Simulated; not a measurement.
**Geometry relaxation of In₁₂RuN₁₂O₄ (part 1 of 4)**

The run: geometry relaxation of In₁₂RuN₁₂O₄ (slab, 29 atoms in the cell). Method and program: DFT PBE, scalar-relativistic, plane waves, PAW, no spin polarisation.

The structure derives from a Materials Project entry. The input holds or restrains some coordinates. It belongs to a series of runs on one base structure; here: 1 RuO4 a cell, flat, over a top N site.

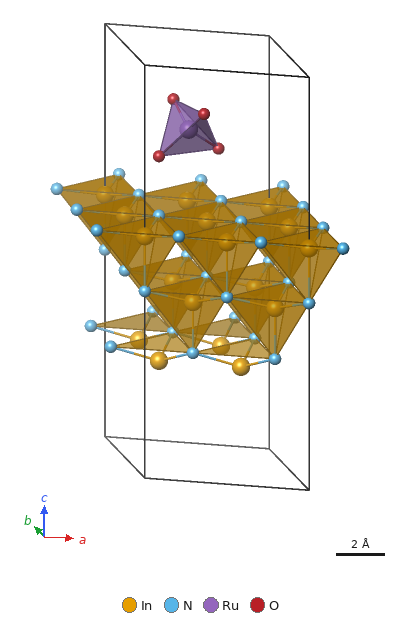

Figure 1. The structure as given in the input (polyhedral view of the cell of the calculation, with the vacuum cut short, seen slightly off an axis; polyhedra are completed across the faces of the cell).

Key numbers:

| quantity | value |
| --- | --- |
| outcome | converged under the restraints of the input |
| electrons treated | 256 |
| free energy | −79912.0744 eV |
| work function, top face | 6.43 eV |
| work function, bottom face | 3.32 eV |
| Fermi energy | 0.307 eV |
| gap on the k-point mesh | none (metallic) |
| final volume | 1171.50 Å³ |
| work function (upper face) | 6.43 eV |
| largest force (length of the vector) at the end, held atoms and coordinates included | 1.332 eV/Å |
| hardware | 4 threads of Arm Neoverse V2, 24 GiB of memory available, shared host |
| wall time | 8.2 min (CPU time 32 min) |
| peak memory | 3.6 GiB |

Warnings of the run: the exchange-correlation potential is rough where the density is thin.

The input:
```yaml
crystal:
  lattice:
    - [7.1401979597, 0.0, 0.0]
    - [-3.5700989799, 6.1835928212, 0.0]
    - [0.0, 0.0, 26.5331906239]
  atoms:
    - { symbol: In, position: [0.1666666667, 0.8333333333, 0.3015091593] }
    - { symbol: In, position: [0.1666666667, 0.3333333333, 0.3015091593] }
    - { symbol: In, position: [0.6666666667, 0.8333333333, 0.3015091593] }
    - { symbol: In, position: [0.6666666667, 0.3333333333, 0.3015091593] }
    - { symbol: "N", position: [0.3333333333, 0.1666666667, 0.3289745107] }
    - { symbol: "N", position: [0.3333333333, 0.6666666667, 0.3289745107] }
    - { symbol: "N", position: [0.8333333333, 0.1666666667, 0.3289745107] }
    - { symbol: "N", position: [0.8333333333, 0.6666666667, 0.3289745107] }
    - { symbol: In, position: [0.3333333333, 0.6666666667, 0.4113705647] }
    - { symbol: In, position: [0.3333333333, 0.1666666667, 0.4113705647] }
    - { symbol: In, position: [0.8333333333, 0.6666666667, 0.4113705647] }
    - { symbol: In, position: [0.8333333333, 0.1666666667, 0.4113705647] }
    - { symbol: "N", position: [0.5, 0.0, 0.4338606821] }
    - { symbol: "N", position: [0.5, 0.5, 0.4338606821] }
    - { symbol: "N", position: [0.0, 0.0, 0.4338606821] }
    - { symbol: "N", position: [0.0, 0.5, 0.4338606821] }
    - { symbol: In, position: [0.5, 0.5, 0.5228573266] }
    - { symbol: In, position: [0.5, 0.0, 0.5228573266] }
    - { symbol: In, position: [0.0, 0.5, 0.5228573266] }
    - { symbol: In, position: [0.0, 0.0, 0.5228573266] }
    - { symbol: "N", position: [0.6666666667, 0.8333333333, 0.5369536607] }
    - { symbol: "N", position: [0.6666666667, 0.3333333333, 0.5369536607] }
    - { symbol: "N", position: [0.1666666667, 0.8333333333, 0.5369536607] }
    - { symbol: "N", position: [0.1666666667, 0.3333333333, 0.5369536607] }
    - { symbol: Ru, position: [0.3860121789, 0.4893828001, 0.6706465908] }
    - { symbol: O, position: [0.1666666667, 0.3333333333, 0.6334365916] }
    - { symbol: O, position: [0.4395795632, 0.3262076293, 0.707852821] }
    - { symbol: O, position: [0.3324610552, 0.6525800291, 0.707852821] }
    - { symbol: O, position: [0.6053577802, 0.6454463163, 0.6334365916] }
basis:
  ecutwfc: 420
kpoints:
  mp_grid: { grid: [3, 3, 1] }
hamiltonian:
  xc: pbe
scf:
  occupations: { method: gaussian, width: 0.1 }
output:
  forces: true
  eigenvalues: true
  write_density: true
  write_potential: true
  elf: true
  volumetric_format: npy
relax:
  adjacent_minimum: "off"
  f_tol: 0.04
  max_steps: 100
  constraints: [{ sites: [0, 1, 2, 3, 4, 5, 6, 7, 8, 9, 10, 11] }]
efield:
  axis: 3
  dipole_correction: true
  ramp_width: 0.04
```

Launched with:
```bash
dft run input.yaml --threads 4 --pin off --max-ram 10240MiB --backend cpu --events-out ev --progress --plain --runs-dir out
```

What the program printed:
```
Engine: dft, aarch64-unknown-linux-gnu
Pseudopotentials: kind: paw
Pseudopotential: In, paw, valence charge 13, recommended cutoff 420 eV (normal), In.paw
Pseudopotential: N, paw, valence charge 5, recommended cutoff 420 eV (normal), N.paw
Pseudopotential: Ru, paw, valence charge 16, recommended cutoff 420 eV (normal), Ru.paw
Pseudopotential: O, paw, valence charge 6, recommended cutoff 420 eV (normal), O.paw
Functional definition: PBE
  parameter kappa = 0.804
  parameter beta = 0.06672455060314922
  exchange = pbe_x(kappa = kappa, mu = beta*pi^2/3)
  correlation = pbe_c(beta = beta)
Crystal: 29 atoms, lattice volume = 1171.495 Å³
Basis set: ecut = 420 eV, 22871 PW (Γ), exchange–correlation on 96×96×360 points (8 copies of the dense FFT grid, shifted against one another)
Bands: 157, of which v1, the nominal top of the filled ones, is band 128 counted from 1 (127 counted from 0)
Symmetry: 1 space group operations
Space group: P1 (ITA 1), of the structure as read, at distance tolerance 1.1e-4 Å
k-points: 5 of 9 (time reversal used)
Non-local potential: In, projectors of the file, l = 0: 2, l = 1: 2, l = 2: 2, l = 3: 2
Non-local potential: N, projectors of the file, l = 0: 2, l = 1: 2, l = 2: 1
Non-local potential: Ru, projectors of the file, l = 0: 3, l = 1: 2, l = 2: 2, l = 3: 1
Non-local potential: O, projectors of the file, l = 0: 2, l = 1: 2, l = 2: 1
PAW form: soft (Blöchl's): semilocal exchange-correlation on the pseudo side does not see the compensation charge
PAW one-centre angular grid: In, 590 points (default); XC on 64 Gauss nodes
PAW one-centre angular grid: N, 110 points (default); XC on 64 Gauss nodes
PAW one-centre angular grid: Ru, 590 points (default); XC on 64 Gauss nodes
PAW one-centre angular grid: O, 110 points (default); XC on 64 Gauss nodes
Initial density: superposition of atomic densities (neutral atoms: chi_scale 0, normalization atom), corrected by the library's trained network
Initial wavefunctions: pseudopotential atomic-orbital guess
Functional: x = pbe(κ = 0.804, μ = 0.2195149727645171), c = pbe(β = 0.06672455060314922)
SCF iter   1: F=—  HF=-79912.216023 eV  |F-HF|=—  |Δ(HF+E_count)|=         —  Δρ=1.28e-2  dr2=7.03e0  ethr=1.77e-3  p=-0.733 e·Å  D=-1.13e-1 V/Å  ΔV_dip=3.00 eV  dr2_dipole=2.25e0  V_vac-E_F(+/−)=6.77/3.77 eV  ⟨swp⟩=7.2  Hψ=3503  notcnv=0  defer=43
efield: sawtooth ramp at fractional position 0.9847 (placed from the atoms, in the widest stretch of the axis that holds none; the zero of the levels goes with the place), width 0.0400; the density the first Hamiltonian is built on has a dipole p = -0.733 e·Å; the dipole correction subtracts the counter field D = -1.13e-1 V/Å, which shifts the + side's vacuum level by +3.00 eV against the − side's; the planar-averaged density in the ramp window peaks in size at 5.7e-5 e/Å³
preconditioner: auto → LDOS  [insulator: Δε(μ)=0.121 eV  Ē_g=13.194 eV  σ=0.100 eV  W_gap=0.51  n_scr=190 (ndim 8)  ℏωp=17.1 eV  f_vac=0.566  D(μ)=7.54/eV (n_scr^D=26)  ε∞_Penn≈2.7  β→1.0]
SCF iter   2: F=—  HF=-79913.762831 eV  |F-HF|=—  |Δ(HF+E_count)|=    1.55e0  Δρ=3.40e-2  dr2=5.86e1  ethr=1.77e-3  p=-0.990 e·Å  D=-1.53e-1 V/Å  ΔV_dip=4.06 eV  dr2_dipole=2.27e1  V_vac-E_F(+/−)=6.96/2.91 eV  ⟨swp⟩=3.0  Hψ=1590  notcnv=0  defer=108  recentre
SCF iter   3: F=—  HF=-79912.001058 eV  |F-HF|=—  |Δ(HF+E_count)|=    1.76e0  Δρ=7.28e-3  dr2=2.46e0  ethr=1.77e-3  p=-0.780 e·Å  D=-1.20e-1 V/Å  ΔV_dip=3.20 eV  dr2_dipole=7.60e-1  V_vac-E_F(+/−)=6.76/3.57 eV  ⟨swp⟩=3.0  Hψ=1562  notcnv=0  defer=62
SCF iter   4: F=—  HF=-79911.968060 eV  |F-HF|=—  |Δ(HF+E_count)|=   3.30e-2  Δρ=4.76e-3  dr2=4.91e-1  ethr=9.62e-4  p=-0.770 e·Å  D=-1.19e-1 V/Å  ΔV_dip=3.16 eV  dr2_dipole=1.72e-2  V_vac-E_F(+/−)=6.52/3.37 eV  ⟨swp⟩=2.0  Hψ=918  notcnv=0  defer=84
SCF iter   5: F=—  HF=-79911.929262 eV  |F-HF|=—  |Δ(HF+E_count)|=   3.88e-2  Δρ=1.54e-3  dr2=5.01e-2  ethr=1.92e-4  p=-0.800 e·Å  D=-1.24e-1 V/Å  ΔV_dip=3.28 eV  dr2_dipole=4.44e-3  V_vac-E_F(+/−)=6.67/3.39 eV  ⟨swp⟩=2.0  Hψ=1242  notcnv=0  defer=84
SCF iter   6: F=—  HF=-79911.927455 eV  |F-HF|=—  |Δ(HF+E_count)|=   1.81e-3  Δρ=1.27e-3  dr2=4.27e-2  ethr=1.96e-5  p=-0.800 e·Å  D=-1.24e-1 V/Å  ΔV_dip=3.28 eV  dr2_dipole=7.38e-3  V_vac-E_F(+/−)=6.63/3.35 eV  ⟨swp⟩=1.8  Hψ=903  notcnv=0  defer=86
SCF iter   7: F=—  HF=-79911.927375 eV  |F-HF|=—  |Δ(HF+E_count)|=   7.95e-5  Δρ=9.09e-4  dr2=1.49e-2  ethr=1.67e-5  p=-0.797 e·Å  D=-1.23e-1 V/Å  ΔV_dip=3.27 eV  dr2_dipole=2.31e-4  V_vac-E_F(+/−)=6.61/3.35 eV  ⟨swp⟩=2.0  Hψ=1093  notcnv=0  defer=92
SCF iter   8: F=—  HF=-79911.928178 eV  |F-HF|=—  |Δ(HF+E_count)|=   8.03e-4  Δρ=5.20e-4  dr2=7.47e-3  ethr=5.84e-6  p=-0.793 e·Å  D=-1.23e-1 V/Å  ΔV_dip=3.25 eV  dr2_dipole=1.64e-3  V_vac-E_F(+/−)=6.60/3.35 eV  ⟨swp⟩=2.0  Hψ=980  notcnv=0  defer=95
SCF iter   9: F=—  HF=-79911.928868 eV  |F-HF|=—  |Δ(HF+E_count)|=   6.90e-4  Δρ=2.10e-4  dr2=1.11e-3  ethr=2.92e-6  p=-0.794 e·Å  D=-1.23e-1 V/Å  ΔV_dip=3.25 eV  dr2_dipole=6.92e-5  V_vac-E_F(+/−)=6.59/3.34 eV  ⟨swp⟩=1.8  Hψ=765  notcnv=0  defer=95
SCF iter  10: F=—  HF=-79911.929114 eV  |F-HF|=—  |Δ(HF+E_count)|=   2.46e-4  Δρ=1.23e-4  dr2=5.05e-4  ethr=4.35e-7  p=-0.794 e·Å  D=-1.23e-1 V/Å  ΔV_dip=3.25 eV  dr2_dipole=2.24e-5  V_vac-E_F(+/−)=6.59/3.34 eV  ⟨swp⟩=2.0  Hψ=878  notcnv=0  defer=95
SCF iter  11: F=—  HF=-79911.929182 eV  |F-HF|=—  |Δ(HF+E_count)|=   6.79e-5  Δρ=8.19e-5  dr2=2.70e-4  ethr=1.97e-7  p=-0.794 e·Å  D=-1.23e-1 V/Å  ΔV_dip=3.25 eV  dr2_dipole=8.34e-5  V_vac-E_F(+/−)=6.60/3.34 eV  ⟨swp⟩=1.8  Hψ=834  notcnv=0  defer=95
SCF iter  12: F=—  HF=-79911.929202 eV  |F-HF|=—  |Δ(HF+E_count)|=   1.99e-5  Δρ=3.95e-5  dr2=5.03e-5  ethr=1.05e-7  p=-0.794 e·Å  D=-1.23e-1 V/Å  ΔV_dip=3.25 eV  dr2_dipole=1.49e-5  V_vac-E_F(+/−)=6.60/3.34 eV  ⟨swp⟩=1.0  Hψ=683  notcnv=0  defer=95
SCF iter  13: F=-79911.929215 eV  HF=-79911.929211 eV  |F-HF|=3.52e-6  |Δ(HF+E_count)|=   9.59e-6  Δρ=1.58e-5  dr2=5.58e-6  ethr=1.56e-8  p=-0.794 e·Å  D=-1.23e-1 V/Å  ΔV_dip=3.25 eV  dr2_dipole=1.76e-6  V_vac-E_F(+/−)=6.60/3.34 eV  ⟨swp⟩=23.4  Hψ=8284  notcnv=0
SCF 1 converged in 13 iterations: F = -79911.929215 eV  dr2 = 5.58e-6
  greatest PAW one-centre occupation: 0.997 electrons in one spin orbital (limit 2), on the Ru atom at site 24 (counted from 0), in its partial waves of l = 0
relax step   1: F+E_penalty+E_count = -79911.92921497 eV  Δ(F+E_penalty+E_count) = +0.000e0 eV  max|allowed force component| = 1.297e0 eV/Å  Δτ_max = 0.0000 Å  (13 SCF iters, dr2 threshold 4.00e-5 eV, accepted)
Initial density: handed on by an earlier stage of this run
Initial wavefunctions: those handed on with the density
iter 1 solved again at ethr=4.20e-4 eV; its pass at ethr=3.10e-3 eV (dr2=1.08e0 eV) is discarded
SCF iter   1: F=—  HF=-79912.176394 eV  |F-HF|=—  |Δ(HF+E_count)|=         —  Δρ=8.66e-3  dr2=1.07e0  ethr=4.20e-4  p=-0.794 e·Å  D=-1.23e-1 V/Å  ΔV_dip=3.25 eV  dr2_dipole=4.94e-2  V_vac-E_F(+/−)=6.62/3.37 eV  ⟨swp⟩=1.0  Hψ=2552  notcnv=0  defer=55
efield: sawtooth ramp at fractional position 0.9847 (handed on by an earlier solve), width 0.0400; the density the first Hamiltonian is built on has a dipole p = -0.794 e·Å; the dipole correction subtracts the counter field D = -1.23e-1 V/Å, which shifts the + side's vacuum level by +3.25 eV against the − side's; the planar-averaged density in the ramp window peaks in size at 1.2e-6 e/Å³
preconditioner: auto → LDOS  [metal: Δε(μ)=0.092 eV  Ē_g=13.132 eV  σ=0.100 eV  W_gap=0.46  n_scr=190 (ndim 8)  ℏωp=17.1 eV  f_vac=0.568  D(μ)=20.49/eV (n_scr^D=110)  β→1.0]
SCF iter   2: F=—  HF=-79912.365801 eV  |F-HF|=—  |Δ(HF+E_count)|=   1.89e-1  Δρ=1.29e-2  dr2=3.12e0  ethr=4.19e-4  p=-0.719 e·Å  D=-1.11e-1 V/Å  ΔV_dip=2.95 eV  dr2_dipole=5.70e-2  V_vac-E_F(+/−)=6.28/3.34 eV  ⟨swp⟩=3.6  Hψ=1630  notcnv=0  defer=55  recentre
SCF iter   3: F=—  HF=-79912.051537 eV  |F-HF|=—  |Δ(HF+E_count)|=   3.14e-1  Δρ=5.46e-3  dr2=5.46e-1  ethr=4.19e-4  p=-0.803 e·Å  D=-1.24e-1 V/Å  ΔV_dip=3.29 eV  dr2_dipole=6.70e-4  V_vac-E_F(+/−)=6.64/3.35 eV  ⟨swp⟩=3.0  Hψ=1786  notcnv=0  defer=78
SCF iter   4: F=—  HF=-79912.009031 eV  |F-HF|=—  |Δ(HF+E_count)|=   4.25e-2  Δρ=2.22e-3  dr2=7.57e-2  ethr=2.13e-4  p=-0.767 e·Å  D=-1.18e-1 V/Å  ΔV_dip=3.14 eV  dr2_dipole=4.39e-3  V_vac-E_F(+/−)=6.48/3.34 eV  ⟨swp⟩=2.0  Hψ=1333  notcnv=0  defer=78
SCF iter   5: F=—  HF=-79912.002803 eV  |F-HF|=—  |Δ(HF+E_count)|=   6.23e-3  Δρ=7.93e-4  dr2=1.18e-2  ethr=2.96e-5  p=-0.776 e·Å  D=-1.20e-1 V/Å  ΔV_dip=3.18 eV  dr2_dipole=3.81e-4  V_vac-E_F(+/−)=6.52/3.34 eV  ⟨swp⟩=2.0  Hψ=1389  notcnv=0  defer=77
SCF iter   6: F=—  HF=-79912.003801 eV  |F-HF|=—  |Δ(HF+E_count)|=   9.98e-4  Δρ=3.60e-4  dr2=2.62e-3  ethr=4.60e-6  p=-0.772 e·Å  D=-1.19e-1 V/Å  ΔV_dip=3.16 eV  dr2_dipole=4.67e-5  V_vac-E_F(+/−)=6.50/3.34 eV  ⟨swp⟩=2.0  Hψ=843  notcnv=0  defer=77
SCF iter   7: F=—  HF=-79912.004299 eV  |F-HF|=—  |Δ(HF+E_count)|=   4.98e-4  Δρ=2.51e-4  dr2=1.09e-3  ethr=1.02e-6  p=-0.771 e·Å  D=-1.19e-1 V/Å  ΔV_dip=3.16 eV  dr2_dipole=8.26e-6  V_vac-E_F(+/−)=6.49/3.34 eV  ⟨swp⟩=2.0  Hψ=1190  notcnv=0  defer=77
SCF iter   8: F=—  HF=-79912.004745 eV  |F-HF|=—  |Δ(HF+E_count)|=   4.46e-4  Δρ=1.21e-4  dr2=2.51e-4  ethr=4.24e-7  p=-0.770 e·Å  D=-1.19e-1 V/Å  ΔV_dip=3.16 eV  dr2_dipole=1.37e-6  V_vac-E_F(+/−)=6.49/3.33 eV  ⟨swp⟩=2.0  Hψ=821  notcnv=0  defer=77
SCF iter   9: F=—  HF=-79912.004902 eV  |F-HF|=—  |Δ(HF+E_count)|=   1.57e-4  Δρ=5.64e-5  dr2=5.35e-5  ethr=9.81e-8  p=-0.770 e·Å  D=-1.19e-1 V/Å  ΔV_dip=3.15 eV  dr2_dipole=7.18e-7  V_vac-E_F(+/−)=6.49/3.33 eV  ⟨swp⟩=2.0  Hψ=1247  notcnv=0  defer=75
SCF iter  10: F=-79912.004916 eV  HF=-79912.004916 eV  |F-HF|=4.89e-7  |Δ(HF+E_count)|=   1.42e-5  Δρ=3.32e-5  dr2=2.07e-5  ethr=2.09e-8  p=-0.769 e·Å  D=-1.19e-1 V/Å  ΔV_dip=3.15 eV  dr2_dipole=2.46e-7  V_vac-E_F(+/−)=6.49/3.33 eV  ⟨swp⟩=22.0  Hψ=8270  notcnv=0
SCF 2 converged in 10 iterations: F = -79912.004916 eV  dr2 = 2.07e-5
relax step   2: F+E_penalty+E_count = -79912.00491580 eV  Δ(F+E_penalty+E_count) = -7.570e-2 eV  max|allowed force component| = 2.244e-1 eV/Å  Δτ_max = 0.1943 Å  (10 SCF iters, dr2 threshold 1.00e-4 eV, accepted)
[... from here on the SCF iterations and repeated set-up lines of each step are left out, up to the last step ...]
SCF 3 converged in 11 iterations: F = -79912.030191 eV  dr2 = 2.62e-6
relax step   3: F+E_penalty+E_count = -79912.03019123 eV  Δ(F+E_penalty+E_count) = -2.528e-2 eV  max|allowed force component| = 3.531e-1 eV/Å  Δτ_max = 0.1948 Å  (11 SCF iters, dr2 threshold 3.15e-6 eV, accepted)
SCF 4 converged in 12 iterations: F = -79912.048926 eV  dr2 = 2.61e-7
relax step   4: F+E_penalty+E_count = -79912.04892552 eV  Δ(F+E_penalty+E_count) = -1.873e-2 eV  max|allowed force component| = 2.367e-1 eV/Å  Δτ_max = 0.1931 Å  (12 SCF iters, dr2 threshold 7.79e-6 eV, accepted)
SCF 5 converged in 10 iterations: F = -79912.060214 eV  dr2 = 3.36e-6
relax step   5: F+E_penalty+E_count = -79912.06021409 eV  Δ(F+E_penalty+E_count) = -1.129e-2 eV  max|allowed force component| = 1.527e-1 eV/Å  Δτ_max = 0.1949 Å  (10 SCF iters, dr2 threshold 2.52e-5 eV, accepted)
SCF 6 converged in 9 iterations: F = -79912.065429 eV  dr2 = 7.80e-6
relax step   6: F+E_penalty+E_count = -79912.06542878 eV  Δ(F+E_penalty+E_count) = -5.215e-3 eV  max|allowed force component| = 1.062e-1 eV/Å  Δτ_max = 0.1577 Å  (9 SCF iters, dr2 threshold 9.71e-6 eV, accepted)
SCF 7 converged in 11 iterations: F = -79912.068926 eV  dr2 = 1.31e-6
relax step   7: F+E_penalty+E_count = -79912.06892624 eV  Δ(F+E_penalty+E_count) = -3.497e-3 eV  max|allowed force component| = 5.287e-2 eV/Å  Δτ_max = 0.1890 Å  (11 SCF iters, dr2 threshold 4.69e-6 eV, accepted)
SCF 8 converged in 13 iterations: F = -79912.071433 eV  dr2 = 4.17e-8
relax step   8: F+E_penalty+E_count = -79912.07143342 eV  Δ(F+E_penalty+E_count) = -2.507e-3 eV  max|allowed force component| = 1.106e-1 eV/Å  Δτ_max = 0.1937 Å  (13 SCF iters, accepted)
SCF 9 converged in 10 iterations: F = -79912.072677 eV  dr2 = 1.37e-6
relax step   9: F+E_penalty+E_count = -79912.07267703 eV  Δ(F+E_penalty+E_count) = -1.244e-3 eV  max|allowed force component| = 1.312e-1 eV/Å  Δτ_max = 0.1338 Å  (10 SCF iters, dr2 threshold 3.03e-6 eV, accepted)
SCF 10 converged in 7 iterations: F = -79912.073798 eV  dr2 = 1.63e-5
relax step  10: F+E_penalty+E_count = -79912.07379804 eV  Δ(F+E_penalty+E_count) = -1.121e-3 eV  max|allowed force component| = 7.999e-2 eV/Å  Δτ_max = 0.0733 Å  (7 SCF iters, dr2 threshold 1.72e-5 eV, accepted)
SCF 11 converged in 9 iterations: F = -79912.074373 eV  dr2 = 1.54e-6
relax step  11: F+E_penalty+E_count = -79912.07437293 eV  Δ(F+E_penalty+E_count) = -5.749e-4 eV  max|allowed force component| = 9.373e-3 eV/Å  Δτ_max = 0.0499 Å  (9 SCF iters, dr2 threshold 2.38e-6 eV, accepted)
iter 1 solved again at ethr=7.06e-10 eV; its pass at ethr=3.10e-3 eV (dr2=1.81e-6 eV) is discarded
```
